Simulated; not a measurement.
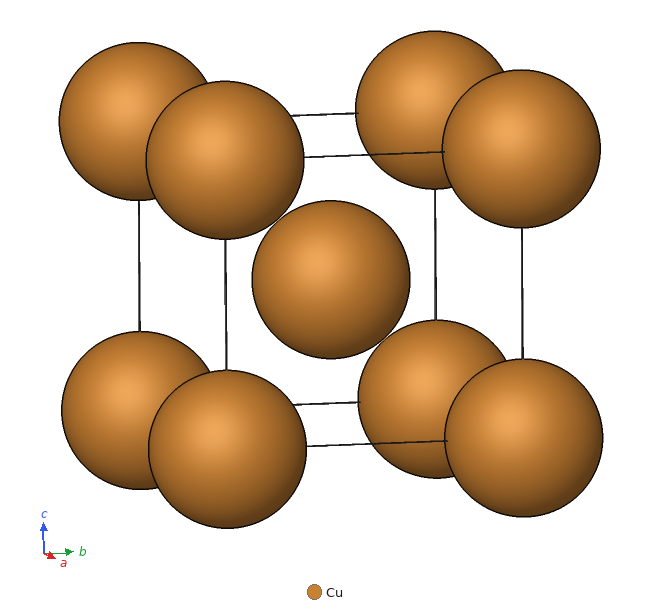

An orthographic spheres-only view of the structure, slightly off an axis. Thin lines show the drawn cell (a repeat of the simulation cell), with boundary atoms drawn in all their periodic places.

Cu, a = 2.89 Å, b = 2.89 Å, c = 2.72 Å, α = 90.00°, β = 91.72°, γ = 90.00°.

Results below were computed with DFT PBEsol, scalar-relativistic, plane waves, PAW; the settings were an energy cutoff of 420 eV, k-points about 0.11 Å⁻¹ apart, Gaussian smearing of 0.15 eV, no spin polarisation.

Question: How large a gap does the method give, if there is one?

Answer: No gap: in this calculation bands cross the Fermi level.

Question: Under what pressure is the structure?

Answer: The computed pressure is 0.2 GPa (compressed: it would expand). The stress isn't hydrostatic: its largest component is 3.1 GPa in size.

Source of the structure: a structure listed in the Materials Project. The cell was then strained or its atoms displaced on purpose. It was run through an electronic-structure code as a DFT input.

Cost: the PBEsol single point behind this took 79 s of wall time on one thread of Arm Neoverse V1, with a peak memory of 1.4 GiB. Launch command: `dft run input.yaml --threads 1 --pin off --max-ram 2560MiB --backend cpu --events-out ev --progress --plain --runs-dir out`. The host was shared, and the program was a development build.
